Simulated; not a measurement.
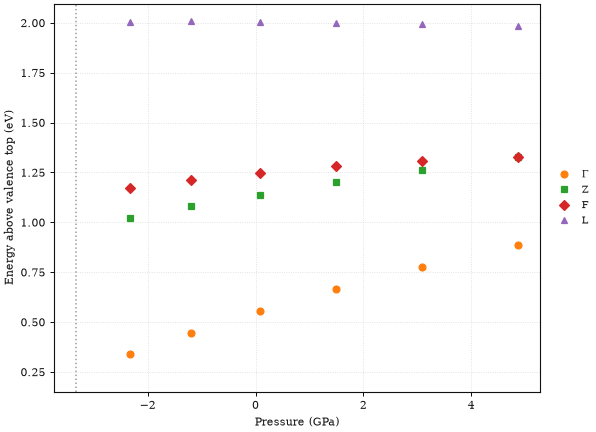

Lowest conduction level at each named k point, counted from the valence-band top at Γ. In reduced coordinates of the cell that was run, Z is (0.5, 0.5, 0.5), F is (0.5, 0.5, 0) and L is (0.5, 0, 0). One run is left out (dotted line).

System: InGaP₂, space group R3m (No. 160), 4 atoms in the primitive cell. The cell is scaled at fixed shape and fractional positions. At 23.62 Å³/atom, a = 4.055 Å, c = 19.903 Å (hexagonal axes). Level of theory: PBE, built-in PAW, no spin polarisation, no spin-orbit coupling, 8×8×8 k mesh, 420 eV cutoff, Fermi-Dirac smearing of 0.05 eV.

| pressure | Γ (eV) | Z (eV) | F (eV) | L (eV) | volume (Å³/atom) |
| --- | --- | --- | --- | --- | --- |
| −2.3 GPa | 0.34 | 1.02 | 1.17 | 2.01 | 24.56 |
| −1.2 GPa | 0.45 | 1.08 | 1.21 | 2.01 | 24.09 |
| 0.1 GPa | 0.55 | 1.14 | 1.25 | 2.01 | 23.62 |
| 1.5 GPa | 0.66 | 1.20 | 1.28 | 2.00 | 23.14 |
| 3.1 GPa | 0.77 | 1.26 | 1.31 | 1.99 | 22.67 |
| 4.9 GPa | 0.88 | 1.32 | 1.33 | 1.98 | 22.20 |

Estimate the values at −3.3 GPa.

Answer. Fits through the other points give 0.24 eV at Γ (a parabola), 0.99 eV at Z (a straight line), 1.14 eV at F (a parabola) and 2.01 eV at L (a straight line). The run itself gives 0.24, 0.97, 1.13 and 2.00 eV, within 0.02 eV of the estimates.

Which of these conduction levels is lowest, and does that change?

Answer. The lowest is the one at Γ, over the whole range, so among these points the gap stays direct.

What are the pressure coefficients?

Answer. Straight lines through the points have slopes of +79 at Γ, +43 at Z, +24 at F and −3 at L (meV per GPa). The points bend away from straight lines by up to 0.03 eV, so these are means over the range.

Spin-orbit coupling is left out, which matters for In. LDA, GGA and most meta-GGA functionals understate gaps. The cell comes from a database of computed structures, and whether it is the stable form of this composition wasn't checked.

Cost: 7 timed runs behind this (PBE single point; inputs of 4 atoms) took 5.8 to 8.8 s of wall time each (median 6.3 s), on 2 threads of Intel Xeon at 2.7 GHz. Launch command: `dft run input.yaml --threads 2 --pin off --max-ram 5120MiB --backend cpu --events-out ev --progress --plain --runs-dir out`. The hosts were shared with other jobs. The program was a development build.
